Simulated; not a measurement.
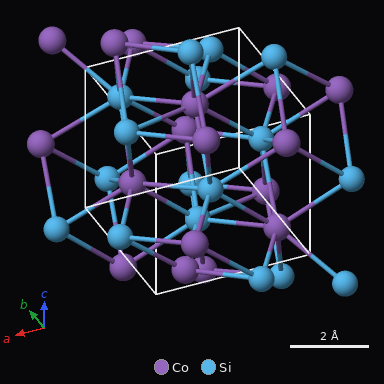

Ball-and-stick model, viewed from a general direction. Thin lines show the conventional unit cell, with boundary atoms drawn in all their periodic places. Bonded atoms from the next cells complete the picture.

- Its composition is CoSi.
- The structure has P2_13 (No. 198) symmetry and a primitive cubic lattice.
- The cell comprises 4 formula units: 4 Co, 4 Si.
- Co is coordinated by seven Si at about 2.3 to 2.4 Å. The coordination shell of Si holds seven Co at about 2.3 to 2.4 Å. Some metal-metal contacts may not be counted.
- The bonds build a three-dimensional framework.

Provenance: a structure listed in the Materials Project, with elements exchanged, so it need not be a known form of the compound. A relaxation with the program, DFT r2SCAN, scalar-relativistic, plane waves, PAW gave the geometry drawn.

Run time: the r2SCAN cell relaxation behind this (8 atoms in its input) took 59 s of wall time on 2 threads of Intel Xeon Platinum 8375C (Ice Lake), with a peak memory of 0.62 GiB. The host was shared with other jobs. The program was a development build.
